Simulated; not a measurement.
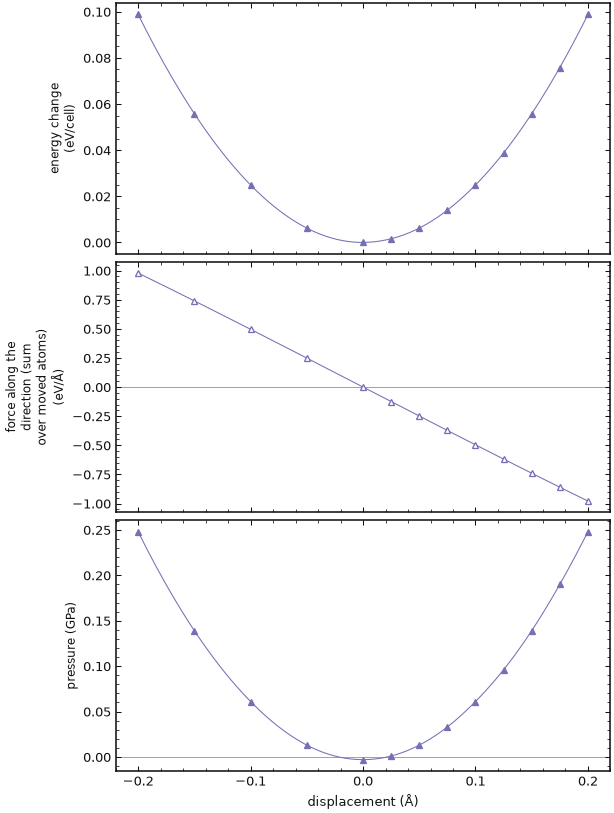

Method: all atoms of one element of a crystal moved along a line, all else fixed, by plane-wave density functional theory with PAW datasets, free energies less that of the undisturbed cell, pressure positive in compression; scalar-relativistic. Level: PBEsol, no spin polarisation.

- wave cutoff: 420 eV
- k mesh: 18×18×4
- occupations: Gaussian
- smearing width: 0.15 eV
- k shift: (0, 0, 0) (mesh steps)
- start: relaxed
- moved element: Al
- direction: (0.7071, 0.7071, 0) (Cartesian unit vector)

Structure:
```xyz
8
Lattice="3.0379 0.0000 0.0000 -1.5190 2.6309 0.0000 0.0000 0.0000 13.6365" Properties=species:S:1:pos:R:3 pbc="T T T"
Ti    0.0000    1.7539    1.1356
Ti    1.5190    0.8770    7.9539
Ti    1.5190    0.8770   12.5009
Ti    0.0000    1.7539    5.6826
Al    0.0000    1.7539   10.2274
Al    1.5190    0.8770    3.4091
C     0.0000    0.0000    0.0000
C     0.0000    0.0000    6.8183
```

Caption: Energy change, force along the direction (sum over moved atoms) and pressure against displacement for Ti₂AlC, space group P6_3/mmc (No. 194).

The points at displacement −0.15, −0.05, 0.1 and 0.2 follow from computed ones by symmetry.

The energy rises on both sides of the starting structure, which is therefore the lowest of these points. The energy change is 0.0988 eV/cell at displacement −0.200 Å and 0.0988 eV/cell at 0.200 Å; the lowest computed point is at displacement 0.000 Å (0.0000 eV/cell). The force along the direction (sum over moved atoms) falls from 0.98 eV/Å at displacement −0.200 Å to −0.98 eV/Å at 0.200 Å, and changes sign near 0.000 Å. The pressure goes from 0.248 GPa at displacement −0.200 Å to 0.248 GPa at 0.200 Å, not monotonically, with a low of −0.003 GPa at 0.000 Å. The harmonic force constant k (E = k x²/2 near the start) is 4.98 eV/Å².

Run times: 9 of the runs behind this (PBEsol single point; inputs of 8 atoms) needed 6.2 to 38 s of wall time each (median 26 s), on 2 threads of AMD EPYC 9R45 (Zen 5). Launch command: `dft run input.yaml --threads 2 --pin off --max-ram 5120MiB --backend cpu --events-out ev --progress --plain --runs-dir out`. The hosts were shared, and the program was a development build.
